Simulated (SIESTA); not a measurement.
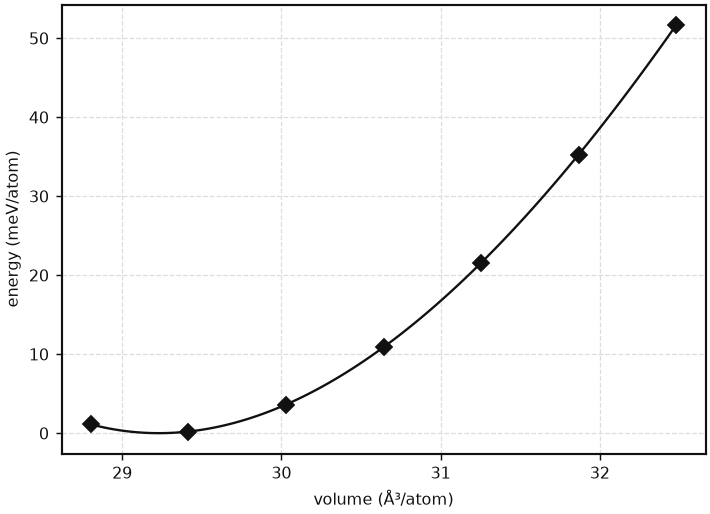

Plotted: energy against volume.

How it was computed, with SIESTA 5.4.2: DFT in numerical atomic orbitals with pseudopotentials, no spin polarisation; energies at scaled volumes of the given cell, shape and fractions fixed, counted from the fit's minimum, third-order Birch-Murnaghan fit. Level: LDA.

**For which of these solids was it computed?**
A. TaW, Cmmm (No. 65)
B. Rh, Fm-3m (No. 225)
C. Ge₃Sb₂Te₆, C2/m (No. 12)

C, Ge₃Sb₂Te₆: energy from 0.20 meV/atom to 51.68 meV/atom, V0 29.23 Å³/atom, B0 55.9 GPa. The others give: Rh, energy from 0.09 meV/atom to 68.95 meV/atom, V0 13.43 Å³/atom, B0 307 GPa; TaW, energy from 0 meV/atom to 122 meV/atom, V0 16.24 Å³/atom, B0 289 GPa.

For Ge₃Sb₂Te₆, limits of the calculation: mulliken charges of long orbitals; the atomic fractions, and in a volume scan the shape, are frozen while scaling, which makes layered, chain and framework solids too stiff.

For Rh, limits of the calculation: mulliken charges of long orbitals.

For TaW, limits of the calculation: mulliken charges of long orbitals; short basis over semicore shells; the atomic fractions, and in a volume scan the shape, are frozen while scaling, which makes layered, chain and framework solids too stiff.

Run times: 3 timed runs behind this (LDA equation of state) took 4.3 to 27 min of wall time each, on one thread of various Arm Neoverse and Intel Xeon processors. The hosts were shared with other jobs, which can slow a run.
